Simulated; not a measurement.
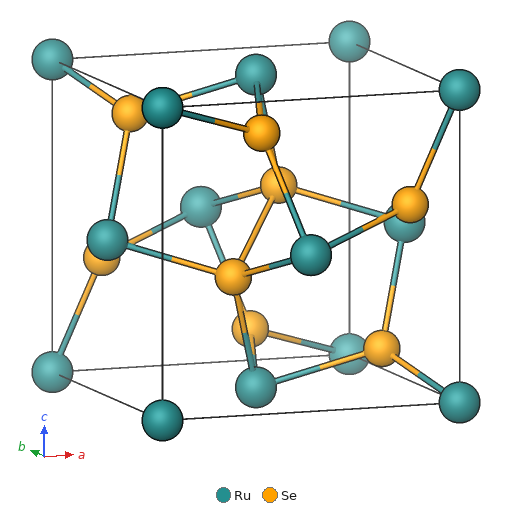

System: RuSe₂, space group Pa-3 (No. 205). The picture shows the conventional cell.

Input of the run:
```
crystal:
  lattice:
    - [5.9171541346, 0.0, 0.0]
    - [0.0, 5.9171541346, 0.0]
    - [0.0, 0.0, 5.9171541346]
  atoms:
    - { symbol: Ru, position: [0.0, 0.5, 0.5] }
    - { symbol: Ru, position: [0.5, 0.5, 0.0] }
    - { symbol: Ru, position: [0.5, 0.0, 0.5] }
    - { symbol: Ru, position: [0.0, 0.0, 0.0] }
    - { symbol: Se, position: [0.3787453282, 0.1212546718, 0.8787453282] }
    - { symbol: Se, position: [0.1212546718, 0.8787453282, 0.3787453282] }
    - { symbol: Se, position: [0.8787453282, 0.3787453282, 0.1212546718] }
    - { symbol: Se, position: [0.6212546718, 0.6212546718, 0.6212546718] }
    - { symbol: Se, position: [0.3787453282, 0.3787453282, 0.3787453282] }
    - { symbol: Se, position: [0.1212546718, 0.6212546718, 0.8787453282] }
    - { symbol: Se, position: [0.8787453282, 0.1212546718, 0.6212546718] }
    - { symbol: Se, position: [0.6212546718, 0.8787453282, 0.1212546718] }
kpoints:
  mp_grid: { grid: [4, 4, 4] }
hamiltonian:
  xc: pbesol
scf:
  occupations: { method: fixed }
phonons:
  method: dfpt
  dielectric: true
  qpoints: [[0, 0, 0]]
  rigid_motions: translations
```

Run as:
```bash
dft run input.yaml --threads 4 --pin off --max-ram 7372MiB --backend cpu --events-out ev --progress --plain --runs-dir out
```

How it was computed, with an electronic-structure code: perturbation theory at the zone centre of a relaxed insulator, optical modes (intensities summed over a level), dielectric tensors and Born charges, a negative frequency is imaginary, spin-unpolarised plane waves. Level: PBEsol.

periodic directions 3; potentials PAW; wave cutoff 420 eV; k mesh 4×4×4.

What does the calculation give for the infrared spectrum of the zone-centre phonons?

The strongest infrared line is at 282.9 cm⁻¹, followed by 199.6 (18 % of it).

```
frequency (cm⁻¹)  degeneracy  infrared ((debye/Å)²/amu)
           135.4           1                          0
           137.8           3                      0.844
           157.5           2                          0
           199.6           3                       17.8
           211.8           1                          0
           212.6           2                          0
           215.2           3                          0
           223.1           1                          0
           228.1           3                      0.176
           238.5           3                          0
           246.5           3                        5.2
           259.9           3                          0
           260.2           2                          0
           282.9           3                        101
```

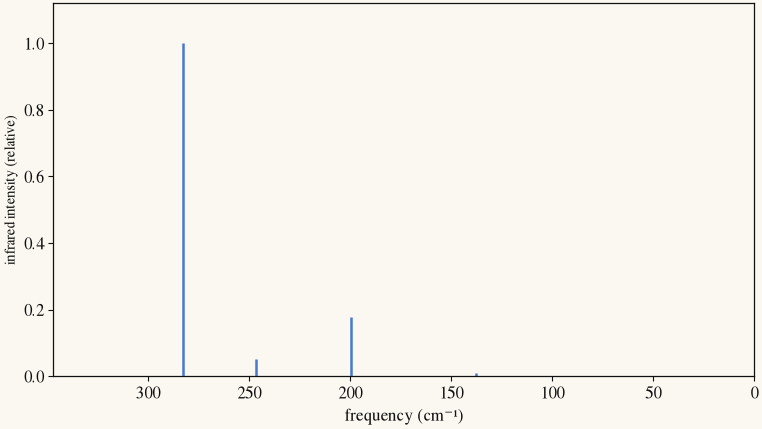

The spectrum is scaled to its strongest line. These are zero-field (TO) frequencies; inactive modes don't show.

Limits of the calculation: response not fully shown to be converged on the k mesh.

Time and hardware: the PBEsol phonon run behind this took 7 min of wall time on 4 threads of Arm Neoverse N1, with a peak memory of 3.6 GiB. The host was shared, so the time is rough. The program was a development build.
